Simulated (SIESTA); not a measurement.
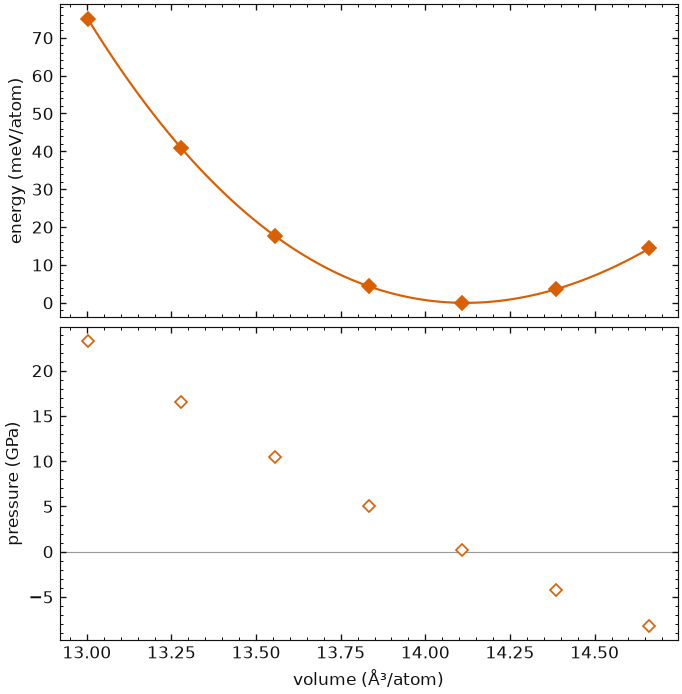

The picture above shows the energy and pressure against volume for WO₃, space group P4/nmm (No. 129).

Cell as given: a = 5.303 Å, b = 5.303 Å, c = 3.935 Å, α = 90.00°, β = 90.00°, γ = 90.00°; 8 atoms.

Calculation (SIESTA 5.4.2): DFT in numerical atomic orbitals with pseudopotentials, no spin polarisation; energies at scaled volumes of the given cell, shape and fractions fixed, counted from the fit's minimum, third-order Birch-Murnaghan fit. Level: LDA.

k mesh 4×4×5; occupations Fermi–Dirac; smearing width 0.05 eV; potentials PseudoDojo 0.4 standard, converted to PSML, two zetas on semicore shells; program settings basis DZP, mesh cutoff 800 Ry.

What equilibrium volume and bulk modulus follow from the curve?

Answer. A third-order Birch–Murnaghan fit gives V0 = 14.12 Å³/atom, B0 = 235 GPa and B′ = 4.4.

What does the pressure do across the range?

Answer. It falls from 23.25 GPa at volume 13.00 Å³/atom to −8.17 GPa at 14.66 Å³/atom, and changes sign near 14.12 Å³/atom.

Caveats: mulliken charges of long orbitals; short basis over semicore shells; shape and atomic fractions are frozen while scaling, which makes layered, chain and framework solids too stiff.

Time and hardware: the LDA equation of state behind this (8 atoms in its input) took 8.3 min of wall time on one thread of Arm Neoverse V2. The host was shared with other jobs, which can slow a run.
